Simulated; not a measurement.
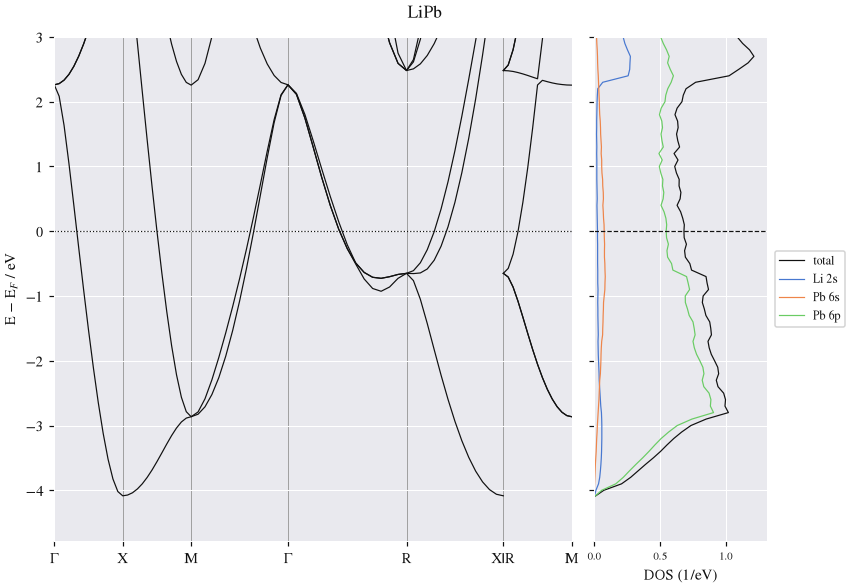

Describe the figure.

Band structure and density of states of LiPb, space group Pm-3m, 2 atoms in the cell. Computed with an electronic-structure code: DFT PBEsol, scalar-relativistic, plane waves, PAW, no spin polarisation, 12×12×12 k mesh, 420 eV cutoff, Gaussian smearing of 0.1 eV. Energies are counted from the Fermi level. The partial curves are projected on Löwdin-orthogonalised atomic shells.

A metal: 3 bands cross the Fermi level along this path. Bands cross the Fermi level on every line of the path. At M the nearest levels lie 2.86 eV below and 2.26 eV above the Fermi level. The density of states at the Fermi level is about 0.68 per eV and cell (mean within 0.25 eV), or 0.34 per atom.

Spin-orbit coupling is left out, which matters for Pb.

Time and hardware: a run of the PBEsol single point behind this (2 atoms in its input) took 19 s of wall time on one thread of Arm Neoverse V1, with a peak memory of 0.34 GiB. The host was shared with other jobs. The program was a development build.
